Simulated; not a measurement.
Ti2Co

```cif
data_structure
_symmetry_space_group_name_H-M 'P 1'
_symmetry_Int_Tables_number 1
_cell_length_a 6.8688
_cell_length_b 6.8688
_cell_length_c 6.8688
_cell_angle_alpha 90.000
_cell_angle_beta 90.000
_cell_angle_gamma 90.000
_cell_volume 324.07
loop_
_atom_site_label
_atom_site_type_symbol
_atom_site_fract_x
_atom_site_fract_y
_atom_site_fract_z
_atom_site_occupancy
Ti1 Ti 0.62500 0.12500 0.12500 1
Ti2 Ti 0.12500 0.62500 0.12500 1
Ti3 Ti 0.12500 0.12500 0.62500 1
Ti4 Ti 0.62500 0.62500 0.62500 1
Ti5 Ti 0.62500 0.37500 0.37500 1
Ti6 Ti 0.12500 0.87500 0.37500 1
Ti7 Ti 0.12500 0.37500 0.87500 1
Ti8 Ti 0.62500 0.87500 0.87500 1
Ti9 Ti 0.87500 0.37500 0.12500 1
Ti10 Ti 0.37500 0.87500 0.12500 1
Ti11 Ti 0.37500 0.37500 0.62500 1
Ti12 Ti 0.87500 0.87500 0.62500 1
Ti13 Ti 0.87500 0.12500 0.37500 1
Ti14 Ti 0.37500 0.62500 0.37500 1
Ti15 Ti 0.37500 0.12500 0.87500 1
Ti16 Ti 0.87500 0.62500 0.87500 1
Co1 Co 0.00000 0.00000 0.00000 1
Co2 Co 0.50000 0.50000 0.00000 1
Co3 Co 0.50000 0.00000 0.50000 1
Co4 Co 0.00000 0.50000 0.50000 1
Co5 Co 0.25000 0.25000 0.25000 1
Co6 Co 0.75000 0.75000 0.25000 1
Co7 Co 0.75000 0.25000 0.75000 1
Co8 Co 0.25000 0.75000 0.75000 1
```

Space group Fd-3m; spin-polarised.

Computed with an electronic-structure code, DFT LDA, scalar-relativistic, plane waves, PAW.

Question: What can the converged valence pseudo-density, electron localisation function and spin density tell about the bonding?

Answer: Ti–Ti (2.43 Å): ρ is about 0.36 e/Å³ halfway; the ELF is about 0.15 at the midpoint (no localised pair shows between them).
Ti–Co (2.85 Å): ρ at the midpoint is about 0.22 e/Å³; the ELF is about 0.30 at the midpoint.
The largest spin moments sit on Co: +0.5 μB (×8) in one cell of 24 atoms: parallel main moments (a ferromagnetic arrangement) in this solution. The cell of the calculation (6 atoms) carries 1.0 μB of net spin moment.

Question: Metal or insulator at this level of theory?

Answer: It is metallic or semimetallic at this level of theory: no gap opens.

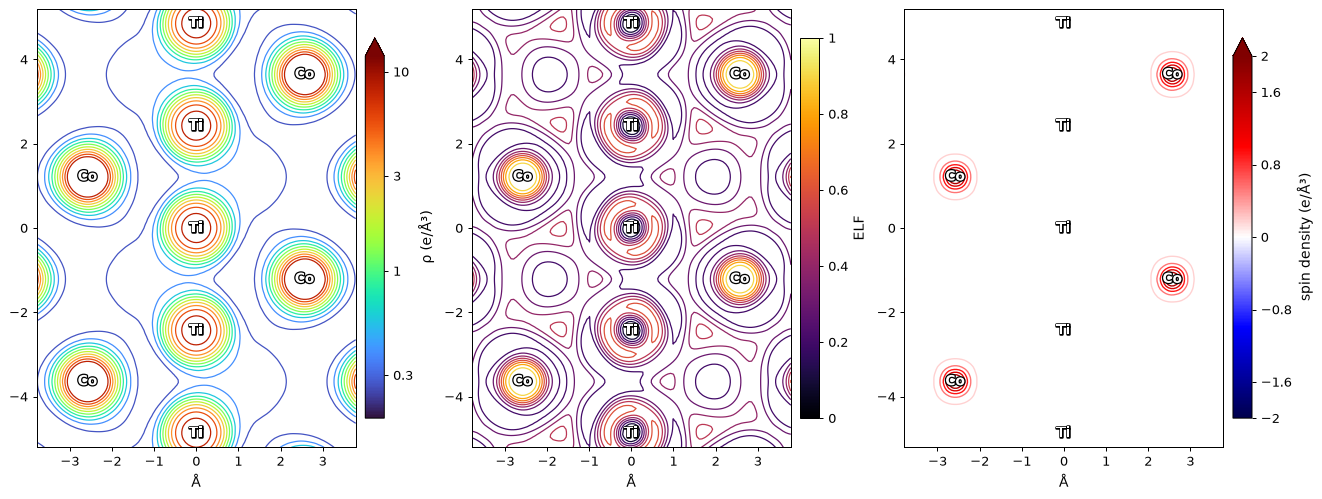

Computed valence pseudo-density, electron localisation function and spin density on the (011) plane of the conventional cell, in this order. 

Core electrons are frozen (PAW), and the valence fields are smoothed inside the atomic spheres.

Cost: the LDA cell relaxation behind this (6 atoms in its input) took 79 s on 4 threads of virtual AMD Turin (Zen 5), with a peak memory of 0.8 GiB. Launch command: `dft run input.yaml --threads 4 --pin off --max-ram 12288MiB --backend cpu --events-out ev --progress --plain --runs-dir out`. The host was shared, so the time is rough. The program was a development build.
